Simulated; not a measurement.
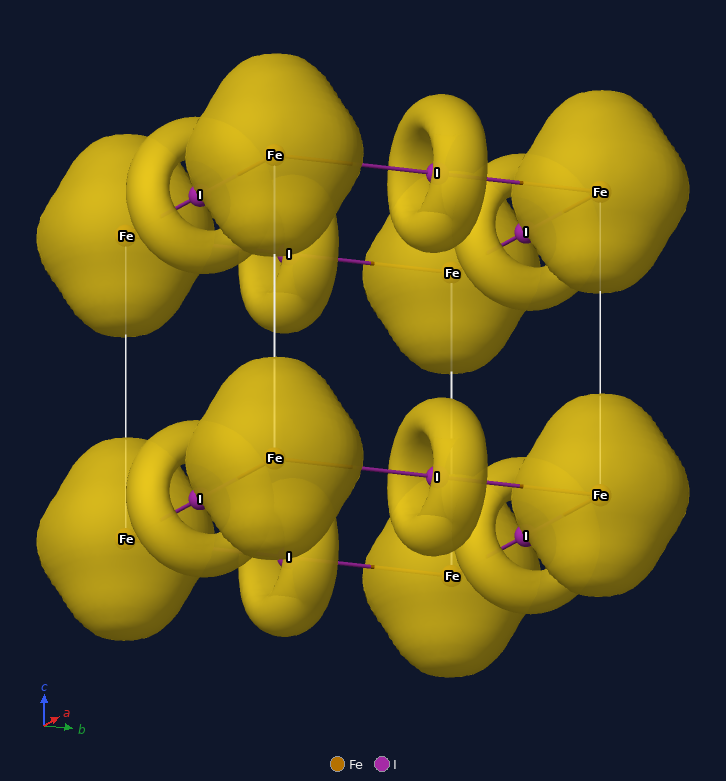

The picture shows: FeI2. Isosurface of the spin density (up minus down) at +0.02 e/Å³ (yellow), seen at an oblique angle. Sticks mark near contacts.

Space group P4/mmm; changed on purpose from its base cell (Cu replaced by Fe, lengths x 1.000, strained and moved within the space group); the program warned that a lower state may break the symmetry; spin-polarised.

These are results of an electronic-structure code, DFT PBE+D3(BJ), scalar-relativistic, plane waves, PAW, not measurements.

> Describe the spin distribution.

The largest spin moments sit on Fe: +3.2 μB in one cell of 3 atoms, with smaller moments on other sites: I (up to +0.10 μB): parallel main moments, as the calculation's own cell holds one site of this kind. The cell of the calculation (3 atoms) carries 3.7 μB of net spin moment.

The PBE+D3(BJ) single point behind this (3 atoms in its input) took 2.5 min (wall time) on one thread of Arm Neoverse V1, with a peak memory of 1.2 GiB. The host was shared, and the program was a development build.
